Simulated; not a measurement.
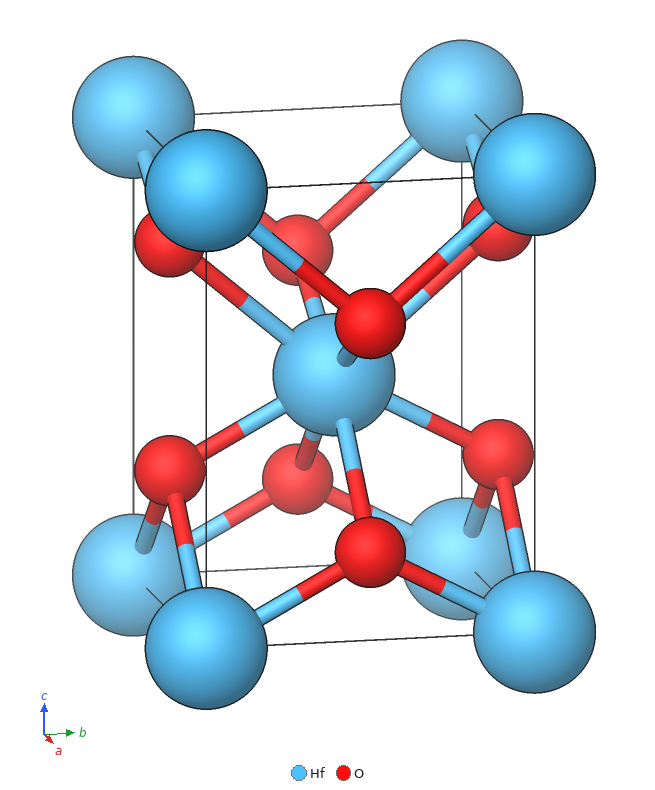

Structure drawing (ball-and-stick), viewed slightly off an axis. One conventional unit cell is framed, with atoms on its boundary repeated.

Bonding distances used: Hf–O up to 2.63 Å (cut-off distances).

### What composition does the cell have?

HfO$_{2}$. The cell holds 2 Hf, 4 O, counting shared atoms by their share.

### What is the Hermann-Mauguin symbol of the space group?

P4_2/nmc (No. 137), with Hf on 2a and O on 4d.

### What does the coordination shell of Hf look like?

Each Hf has eight O in a distorted cubic arrangement. Some metal-metal contacts may not be counted.

It derives from a structure listed in the Materials Project. Later steps of the study changed the cell or its atoms. It was run through an electronic-structure code as a DFT input.

At this level of theory the cell isn't at rest (stretched, at -11 GPa), so its distances can differ from those at equilibrium, the more so the softer the solid.

The run behind this (6 atoms in its input, 2 SCF iterations) took 16 s of wall time on one thread of Intel Xeon 6975P-C (Granite Rapids), with a peak memory of 0.56 GiB. The host was shared, so the time is rough. The program was a development build.
